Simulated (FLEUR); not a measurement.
# Energy of AgCl along an even scaling of the cell

System: AgCl (Fm-3m, 2 atoms in the cell).
Method: Kohn-Sham DFT of a periodic cell, AM05, all-electron, no spin polarisation (FLEUR MaX-R8.1 (later development tree)).

The 5 runs differ only in the geometry, by an even scaling of the cell at fixed fractional positions. The structure derives from an entry of the Crystallography Open Database.

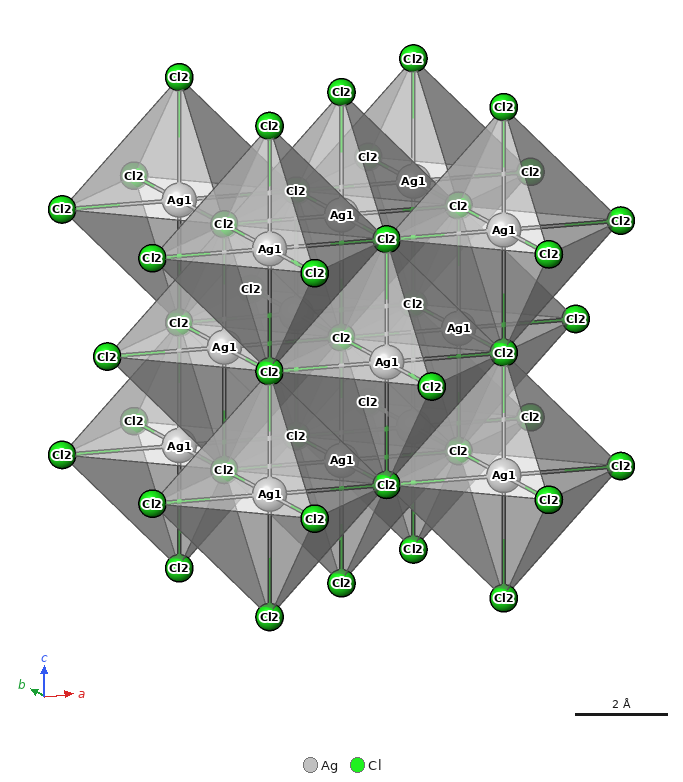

Figure 1. The structure of run 3 (polyhedral view of the cell 4 times as large as that of the calculation, set on its symmetry axes, seen slightly off an axis; polyhedra are completed across the faces of the cell; atoms are numbered from 1 in the order of the input).

## Input of run 3
```
<?xml version="1.0" encoding="UTF-8" standalone="no"?>
<fleurInput fleurInputVersion="0.39">
   <comment>
      AgCl                                                                                                
   </comment>
   <calculationSetup>
      <cutoffs Kmax="4.92" Gmax="15.3" GmaxXC="15.3" numbands="0"/>
      <scfLoop itmax="60" minDistance="0.00001" maxIterBroyd="15" imix="Anderson" alpha="0.05" precondParam="0.0" spinf="2.0" sdNocoIR="T"/>
      <coreElectrons ctail="T" frcor="F" kcrel="0" coretail_lmax="0"/>
      <xcFunctional name="LibXC" relativisticCorrections="F">
         <LibXCName exchange="gga_x_am05" correlation="gga_c_am05"/>
      </xcFunctional>
      <magnetism jspins="1"/>
      <soc l_soc="F" theta="0.0" phi="0.0" spav="F"/>
      <expertModes spex="0" secvar="F"/>
      <geometryOptimization l_f="F" forcealpha="1.0" forcemix="BFGS" epsdisp="0.00001" epsforce="0.00001"/>
      <ldaU l_linMix="F" mixParam="0.05" spinf="1.0"/>
   </calculationSetup>
   <cell>
      <bzIntegration valenceElectrons="26.0" mode="hist" fermiSmearingEnergy="0.00183747">
         <kPointListSelection listName="default-1"/>
         <!-- k-points included here -->
         <xi:include xmlns:xi="http://www.w3.org/2001/XInclude" href="kpts.xml"> </xi:include>
      </bzIntegration>
      <!-- symmetry operations included here -->
      <xi:include xmlns:xi="http://www.w3.org/2001/XInclude" href="sym.xml"> </xi:include>
      <bulkLattice scale="1.0000000000">
         <bravaisMatrix>
            <row-1>    0.0000000000000000     5.1684009507809998     5.1684009507809998</row-1>
            <row-2>    5.1684009507809998     0.0000000000000000     5.1684009507809998</row-2>
            <row-3>    5.1684009507809998     5.1684009507809998     0.0000000000000000</row-3>
         </bravaisMatrix>
      </bulkLattice>
   </cell>
   <atomSpecies>
      <species name="Silver (Ag)" element="Ag" atomicNumber="47">
         <mtSphere radius="2.65" gridPoints="879" logIncrement="0.015"/>
         <atomicCutoffs lmax="11" lnonsphr="8"/>
         <electronConfig flipSpins="F">
            <coreConfig>(1s1/2) (2s1/2) (2p1/2) (2p3/2) (3s1/2) (3p1/2) (3p3/2) (3d3/2) (3d5/2)</coreConfig>
            <valenceConfig>(4s1/2) (4p1/2) (4p3/2) (5s1/2) (4d3/2) (4d5/2)</valenceConfig>
            <stateOccupation state="(5s1/2)" spinUp="0.500000" spinDown="0.500000"/>
         </electronConfig>
         <energyParameters s="5" p="5" d="4" f="4"/>
         <lo type="SCLO" l="0" n="4" eDeriv="0"/>
         <lo type="SCLO" l="1" n="4" eDeriv="0"/>
         <lo type="SCLO" l="1" n="4" eDeriv="1"/>
         <lo type="SCLO" l="2" n="4" eDeriv="2"/>
         <lo type="SCLO" l="3" n="4" eDeriv="2"/>
      </species>
      <species name="Chlorine (Cl)" element="Cl" atomicNumber="17">
         <mtSphere radius="1.99" gridPoints="677" logIncrement="0.017"/>
         <atomicCutoffs lmax="8" lnonsphr="6"/>
         <electronConfig flipSpins="F">
            <coreConfig>(1s1/2) (2s1/2) (2p1/2) (2p3/2)</coreConfig>
            <valenceConfig>(3s1/2) (3p1/2) (3p3/2)</valenceConfig>
            <stateOccupation state="(3p1/2)" spinUp="0.833333" spinDown="0.833333"/>
            <stateOccupation state="(3p3/2)" spinUp="1.666667" spinDown="1.666667"/>
         </electronConfig>
         <energyParameters s="3" p="3" d="3" f="4"/>
         <lo type="SCLO" l="0" n="3" eDeriv="2"/>
         <lo type="SCLO" l="1" n="3" eDeriv="2"/>
         <lo type="SCLO" l="2" n="3" eDeriv="2"/>
         <lo type="SCLO" l="3" n="4" eDeriv="2"/>
      </species>
   </atomSpecies>
   <atomGroups>
      <atomGroup species="Silver (Ag)">
         <relPos label="                   1">.0000000000 .0000000000 .0000000000</relPos>
         <force calculate="T" relaxXYZ="TTT"/>
      </atomGroup>
      <atomGroup species="Chlorine (Cl)">
         <relPos label="                   2">1.000/2.000 1.000/2.000 1.000/2.000</relPos>
         <force calculate="T" relaxXYZ="TTT"/>
      </atomGroup>
   </atomGroups>
   <output dos="F" band="F" slice="F">
      <checks vchk="F" cdinf="F"/>
      <bandDOS minEnergy="-.5*Htr" maxEnergy="0.5*Htr" sigma="0.015" storeEVData="T"/>
      <vacuumDOS vacdos="F" integ="F" star="F" nstars="0" locx1="0.0" locy1="0.0" locx2="0.0" locy2="0.0" nstm="0" tworkf="0.0"/>
      <unfoldingBand unfoldBand="F" supercellX="1" supercellY="1" supercellZ="1"/>
      <plotting iplot="0" polar="F">
         <plot TwoD="T" vec1="  1.0  0.0  0.0" vec2="  0.0  1.0  0.0" vec3="  0.0  0.0  1.0" zero="  0.0  0.0  0.0" file="plot"/>
      </plotting>
      <chargeDensitySlicing numkpt="0" minEigenval="0.0" maxEigenval="0.0" nnne="0" pallst="F"/>
      <specialOutput eonly="F"/>
      <moessbauerParams electricFieldGradient="T" isomerShift="T" coreHyperfine="T" valenceHyperfine="T"/>
      <magneticCircularDichroism mcd="F" energyLo="-10.0" energyUp="0.0"/>
   </output>
  <!-- We include the file relax.xml here to enable relaxations (see documentation) -->
  <xi:include xmlns:xi="http://www.w3.org/2001/XInclude" href="relax.xml"> <xi:fallback/> </xi:include>
</fleurInput>
```

Command:
```bash
inpgen -f crystal.txt -profile fastHighL; fleur_MPI
```

Run 2 has the same physical settings and fractional positions; its lattice vectors (Å) are:
```
   0.000000    2.698036    2.698036
   2.698036    0.000000    2.698036
   2.698036    2.698036    0.000000
```

## Results, with one run withheld

| run | volume per atom (Å³) | free energy per atom, from the lowest run given (meV) | gap on the mesh (eV) |
| --- | --- | --- | --- |
| 1 | 19.231 | 16.80 | 0.83 |
| 2 | 19.640 | ? | ? |
| 3 | 20.458 | 0.00 | 0.82 |
| 4 | 21.277 | 2.10 | 0.83 |
| 5 | 21.686 | 6.56 | 0.84 |

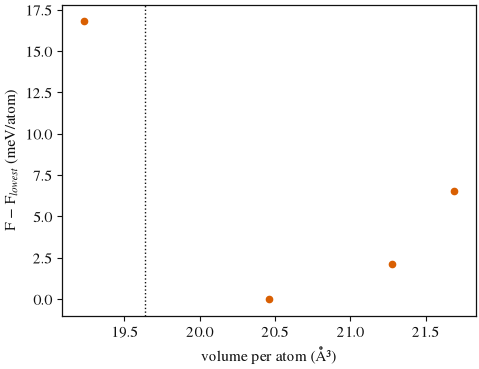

Figure 2. Free energy per atom of the runs given; the dotted line marks run 2.

Estimate the energy of run 2 from the others.

A quadratic polynomial in V^(−2/3) (the Birch–Murnaghan form), fitted to the 4 runs given, misses them by at most 0.05 meV per atom. With x = V^(−2/3) − 0.13296 Å⁻², it reads F = −0.35917 + 165.47 x + 3.9893e+05 x² (meV per atom). At run 2 it gives 8.15 meV per atom, and the run itself gives 7.85. The fit has its minimum at 20.675 Å³ per atom, where V d²F/dV² gives 48.4 GPa: the bulk modulus at this level, since symmetry fixes the shape and the positions.

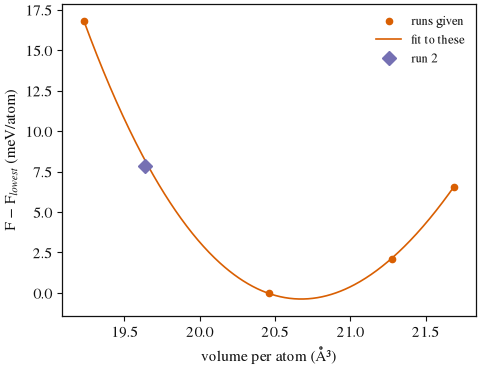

Figure 3. The fit and the withheld run.

## Output (run 2)
```
Welcome to FLEUR        (www.flapw.de)
      MaX-Release 8.1          (www.max-centre.eu)
 func_ids         135         120         135         120
The functional 'Armiento & Mattsson 05' is an exchange functional, it belongs to the 'GGA' family and is defined in the reference(s):
[1] R. Armiento and A. E. Mattsson.,  Phys. Rev. B 72, 085108 (2005)
[2] A. E. Mattsson, R. Armiento, J. Paier, G. Kresse, J. M. Wills, and T. R. Mattsson.,  J. Chem. Phys. 128, 084714 (2008)
The functional 'Armiento & Mattsson 05' is a correlation functional, it belongs to the 'GGA' family and is defined in the reference(s):
[1] R. Armiento and A. E. Mattsson.,  Phys. Rev. B 72, 085108 (2005)
[2] A. E. Mattsson, R. Armiento, J. Paier, G. Kresse, J. M. Wills, and T. R. Mattsson.,  J. Chem. Phys. 128, 084714 (2008)
 Using same functional for VXC and EXC

 ========== k-point set info ==========
 Selected k-point list: default-1
 k-point list type: mesh
 8 x 8 x 8
 Number of k points: 29

 ------------Calculation Setup---------------------------
 Number of MPI-tasks      :            1
 Number of PE/node        :            1
 Number of OMP-threads    :            1
 Most efficient MPI parallelization for:
           1          29
 Additional eigenvalue parallelization possible
 Number of basis functions:          614
 Approximate size of matrices (H+S) per k-point:         0.006 GB
 --------------------------------------------------------

 Iteration:     1   Distance:       5.43645512 me/bohr^3

 Iteration:     2   Distance:       4.91817253 me/bohr^3

 Iteration:     3   Distance:       3.07242870 me/bohr^3

 Iteration:     4   Distance:       1.44997429 me/bohr^3

 Iteration:     5   Distance:       0.95294502 me/bohr^3

 Iteration:     6   Distance:       0.23320242 me/bohr^3

 Iteration:     7   Distance:       0.20261092 me/bohr^3

 Iteration:     8   Distance:       0.03259475 me/bohr^3

 Iteration:     9   Distance:       0.02038167 me/bohr^3

 Iteration:    10   Distance:       0.00362767 me/bohr^3

 Iteration:    11   Distance:       0.00044998 me/bohr^3

 Iteration:    12   Distance:       0.00042003 me/bohr^3

 Iteration:    13   Distance:       0.00009986 me/bohr^3

 Iteration:    14   Distance:       0.00002515 me/bohr^3

 Iteration:    15   Distance:       0.00000618 me/bohr^3

 ********************************************************************
 Run finished successfully
 Stop message:
   all done
 ********************************************************************
```

Timing: 5 timed runs behind this (AM05 equation of state; inputs of 2 atoms) needed 56 to 95 s of wall time each (median 64 s), on one thread of Arm Neoverse V1. The hosts were shared with other jobs.
